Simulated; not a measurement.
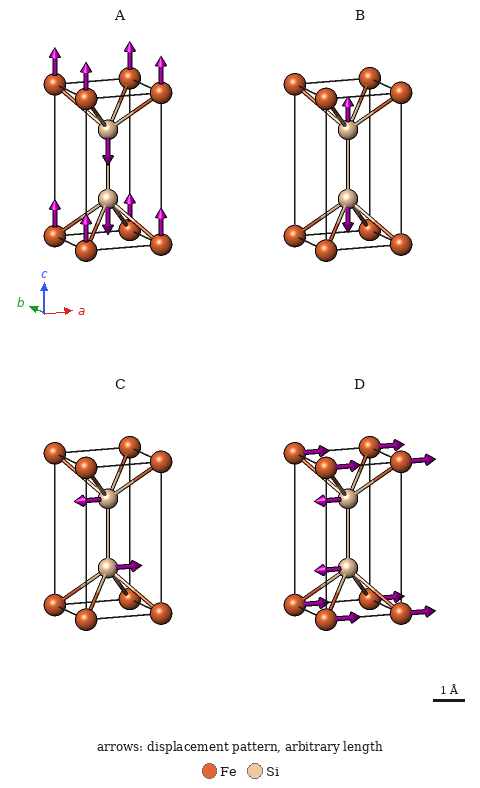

Four optical modes of crystalline FeSi₂ at the zone centre, in no order (one member of each degenerate set). Displacements are drawn as purple arrows; their common scale and sign are arbitrary. A ball-and-stick model of the cell of the calculation, seen slightly off an axis.

Theory: DFT PBEsol, scalar-relativistic, plane waves, PAW. (plane-wave cutoff 420 eV; k-point mesh 16 × 16 × 8; occupations fermi dirac; smearing width 0.15 eV; no spin polarisation)

The frequencies depend somewhat on the k-mesh and the smearing.

Rank the modes by frequency, softest first.

Answer. C (229 cm⁻¹), D (292 cm⁻¹), A (363 cm⁻¹), B (553 cm⁻¹). C, E_g: The Fe atoms stay at rest; all motion is along a; atoms of one kind move against one another, with no net shift of their sublattice. D, E_u: The Fe sublattice moves against the Si sublattice, along a; the kinetic energy is shared as Fe 50 %, Si 50 %. A, A₂u: The Fe sublattice moves against the Si sublattice, along c; the kinetic energy is shared as Fe 50 %, Si 50 %. B, A₁g: The Fe atoms stay at rest; all motion is along c; atoms of one kind move against one another, with no net shift of their sublattice; it stretches the shortest Si–Si bonds (2.33 Å). The crystal is metallic in this run.

Limits of the set-up: an element that often carries a moment was run without spin polarisation.

Cost: a run of the PBEsol phonon calculation behind this needed 2.3 min of wall time on one thread of Arm Neoverse V1, with a peak memory of 1 GiB. Launch command: `dft run input.yaml --threads 1 --pin off --max-ram 3072MiB --backend cpu --events-out ev --progress --plain --runs-dir out`. The host was shared, so the time is rough. The program was a development build.
